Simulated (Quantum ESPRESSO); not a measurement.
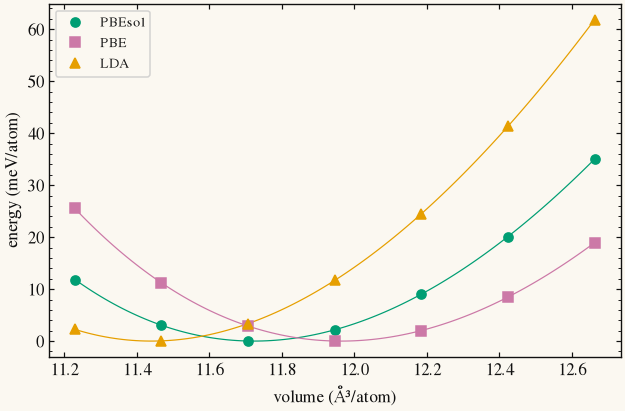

The picture above shows the energy against volume, with one curve for each functional, for Al₂O₃ (space group P-3m1).

Method: plane-wave DFT, no spin polarisation; energies at scaled volumes of the given cell, shape and fractions fixed, counted from the fit's minimum, third-order Birch-Murnaghan fit (Quantum ESPRESSO 7.5). All runs: no spin polarisation.

k mesh 10×10×4; occupations Fermi–Dirac; smearing width 0.05 eV.

Settings that differ: PBEsol: density cutoff 4900 eV, wave cutoff 612 eV, potentials GBRV-1.5-PBEsol; PBE: density cutoff 5990 eV, wave cutoff 748 eV, potentials SSSP-1.3-efficiency-PBE; LDA: density cutoff 4900 eV, wave cutoff 612 eV, potentials GBRV-1.5-LDA.

Give the values behind the plot as a table.

PBEsol:
| volume (Å³/atom) | energy (meV/atom) |
| --- | --- |
| 11.23 | 11.85 |
| 11.47 | 3.05 |
| 11.71 | 0.01 |
| 11.95 | 2.17 |
| 12.18 | 9.03 |
| 12.42 | 20.11 |
| 12.66 | 35.02 |

PBE:
| volume (Å³/atom) | energy (meV/atom) |
| --- | --- |
| 11.23 | 25.54 |
| 11.47 | 11.22 |
| 11.71 | 2.90 |
| 11.95 | 0.01 |
| 12.18 | 2.03 |
| 12.42 | 8.46 |
| 12.66 | 18.91 |

LDA:
| volume (Å³/atom) | energy (meV/atom) |
| --- | --- |
| 11.23 | 2.25 |
| 11.47 | 0.04 |
| 11.71 | 3.36 |
| 11.95 | 11.68 |
| 12.18 | 24.49 |
| 12.42 | 41.33 |
| 12.66 | 61.81 |

Note: the atomic fractions, and in a volume scan the shape, are frozen while scaling, which makes layered, chain and framework solids too stiff.

Wall times with 5 atoms in the input: PBEsol single point (7 runs), 17 to 19 s each; LDA single point (7 runs), 17 to 20 s each; PBE single point (7 runs), 39 to 47 s each; LDA equation of state, 2.1 min; PBEsol equation of state, 2.1 min; PBE equation of state, 4.9 min. They ran on 2 MPI ranks of Intel Xeon Platinum 8259CL (Skylake/Cascade Lake). This isn't a like-for-like benchmark. The hosts were shared with other jobs, which can slow a run.
